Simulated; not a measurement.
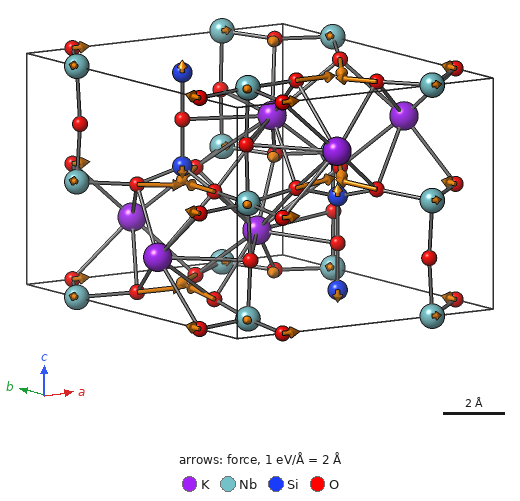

Starting geometry of crystalline K3Nb3Si2O13 (set up in P-62c) with the computed forces as orange arrows. Style: ball-and-stick. Shown: the cell of the calculation, from a free direction.

These are results of an electronic-structure code, DFT, PBE, plane-wave PAW, default files, scalar-relativistic, not measurements.

The input:
```yaml
crystal:
  lattice:
    - [9.012, 0.0, 0.0]
    - [-4.506, 7.8046209389, 0.0]
    - [0.0, 0.0, 8.027]
  atoms:
    - { symbol: K, position: [0.3846, 0.9677, 0.25] }
    - { symbol: K, position: [0.5831, 0.6154, 0.25] }
    - { symbol: K, position: [0.0323, 0.4169, 0.25] }
    - { symbol: K, position: [0.9677, 0.3846, 0.75] }
    - { symbol: K, position: [0.6154, 0.5831, 0.75] }
    - { symbol: K, position: [0.4169, 0.0323, 0.75] }
    - { symbol: Nb, position: [0.7626, 0.0, 0.0] }
    - { symbol: Nb, position: [0.2374, 0.2374, 0.5] }
    - { symbol: Nb, position: [0.0, 0.7626, 0.0] }
    - { symbol: Nb, position: [0.7626, 0.0, 0.5] }
    - { symbol: Nb, position: [0.2374, 0.2374, 0.0] }
    - { symbol: Nb, position: [0.0, 0.7626, 0.5] }
    - { symbol: Si, position: [0.3333333333, 0.6666666667, 0.9527] }
    - { symbol: Si, position: [0.3333333333, 0.6666666667, 0.5473] }
    - { symbol: Si, position: [0.6666666667, 0.3333333333, 0.4527] }
    - { symbol: Si, position: [0.6666666667, 0.3333333333, 0.0473] }
    - { symbol: O, position: [0.6666666667, 0.3333333333, 0.25] }
    - { symbol: O, position: [0.3333333333, 0.6666666667, 0.75] }
    - { symbol: O, position: [0.758, 0.009, 0.25] }
    - { symbol: O, position: [0.251, 0.242, 0.25] }
    - { symbol: O, position: [0.991, 0.749, 0.25] }
    - { symbol: O, position: [0.009, 0.758, 0.75] }
    - { symbol: O, position: [0.242, 0.251, 0.75] }
    - { symbol: O, position: [0.749, 0.991, 0.75] }
    - { symbol: O, position: [0.178, 0.0, 0.0] }
    - { symbol: O, position: [0.822, 0.822, 0.5] }
    - { symbol: O, position: [0.0, 0.178, 0.0] }
    - { symbol: O, position: [0.178, 0.0, 0.5] }
    - { symbol: O, position: [0.822, 0.822, 0.0] }
    - { symbol: O, position: [0.0, 0.178, 0.5] }
    - { symbol: O, position: [0.69, 0.176, 0.983] }
    - { symbol: O, position: [0.486, 0.31, 0.517] }
    - { symbol: O, position: [0.824, 0.514, 0.983] }
    - { symbol: O, position: [0.69, 0.176, 0.517] }
    - { symbol: O, position: [0.486, 0.31, 0.983] }
    - { symbol: O, position: [0.824, 0.514, 0.517] }
    - { symbol: O, position: [0.176, 0.69, 0.483] }
    - { symbol: O, position: [0.31, 0.486, 0.017] }
    - { symbol: O, position: [0.514, 0.824, 0.483] }
    - { symbol: O, position: [0.176, 0.69, 0.017] }
    - { symbol: O, position: [0.31, 0.486, 0.483] }
    - { symbol: O, position: [0.514, 0.824, 0.017] }
kpoints:
  mp_grid: { grid: [3, 3, 3] }
scf:
  occupations: { method: fermi_dirac, width: 0.02 }
hamiltonian:
  xc: pbe
  pseudopotentials: { kind: paw }
output:
  forces: true
  stress: true
  populations: true
  efg:
    quadrupole_moments_barn: { K: 0.0603, Nb: -0.32, O: -0.02558 }
    contact_densities: true
relax:
  f_tol: 0.02
  max_steps: 60
```

Command:
```bash
dft run input.yaml --threads 4 --pin off --max-ram 8192MiB --backend cpu --events-out ev --progress --plain --runs-dir out
```

**Is this structure relaxed? If not, where do the atoms go?**

It isn't relaxed: the largest force vector, on O atoms, is 0.78 eV/Å. The final displacements follow the starting forces only in part (cosine between the two patterns 0.52). Over 5 accepted moves (6 points after the start) the energy falls by 3.2 meV per atom. The largest force component goes from 0.76 to 0.0036 eV/Å. 1 step only repeated the SCF at the same geometry. The largest moves, 0.039 Å, are those of 12 atoms (O31, O32, O33, O34 and others). O39 goes along [−1 0 −1]. Largest moves by element: O 0.039 Å, K 0.028 Å, Nb 0.007 Å, Si 0.007 Å. The cell stays as it was. Some distances before and after: K1–O25 2.850 → 2.808 Å, K1–O20 3.246 → 3.212 Å, K1–O32 3.482 → 3.514 Å, K1–O19 3.195 → 3.218 Å. The space group stays P-62c (No. 190).

Run time: the run behind this (42 atoms in its input) needed 46 s of wall time on 4 threads of AMD EPYC 9R45 (Zen 5). The host was shared with other jobs. The program was a development build.
